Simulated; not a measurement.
System: NaSnN, space group P6_3mc, 6 atoms in the cell, relaxed with r2SCAN; a = 3.331 Å, c = 10.881 Å (hexagonal axes). Starting point: PBE, built-in PAW set, no spin polarisation, no spin-orbit coupling, 6×6×2 k mesh, 420 eV cutoff, fixed occupations. Many-body step: G0W0 with empty bands 312, screening cutoff 120 eV and frequency treatment contour deformation.

In PBE the smallest gap over these k points is 1.05 eV, with direct gaps of 1.34 eV at Γ, 2.00 eV at M and 3.53 eV at (0.17, 0.17, 0.00).

**What does G0W0 give?**

Over the k points that were corrected, the smallest gap goes from 1.05 eV in PBE ((0.17, 0.17, 0.00) to Γ) to 1.57 eV in G0W0 ((0.17, 0.17, 0.00) to Γ), a change of +0.52 eV (+50 %). Counted from the valence top, the lowest empty level moves by +0.52 eV at Γ, +0.51 eV at M and +0.66 eV at (0.17, 0.17, 0.00); over the 14 points that were corrected the shifts run from +0.51 to +0.72 eV: a spread of 0.21 eV on a mean of 0.59 eV, so one scissor shift doesn't describe this level. Only two empty levels a point were corrected, so a higher one could drop under them. The top filled level also moves against the valence top, by −0.21 eV at H. The quasiparticle weight (renormalisation factor) lies between 0.70 and 0.77 for the top filled and first empty levels.

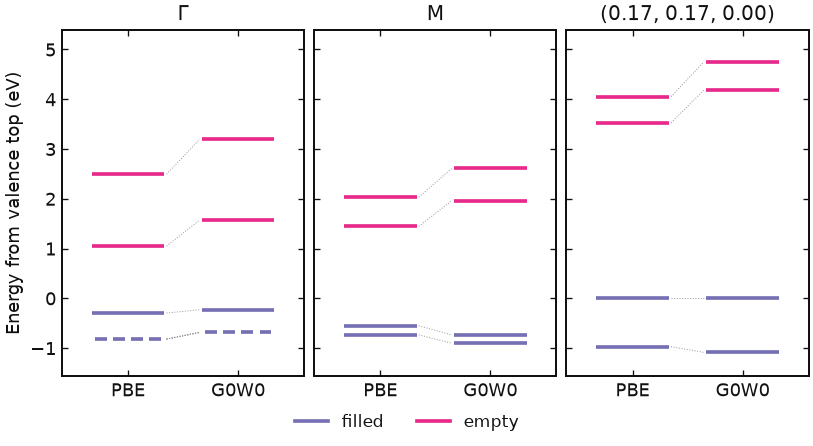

Levels at Γ, M and (0.17, 0.17, 0.00) in PBE and in G0W0, each set counted from its own valence top. Degenerate partners of corrected states are drawn at the same energy at named points, and can be missing at the others.

```
           k point  PBE direct gap (eV)  G0W0 direct gap (eV)
                 Γ                 1.34                  1.80
                 M                 2.00                  2.70
(0.17, 0.17, 0.00)                 3.53                  4.19
```

The k mesh is thin for GW. Bands, cutoffs and mesh are finite, so these values aren't at the basis limit.
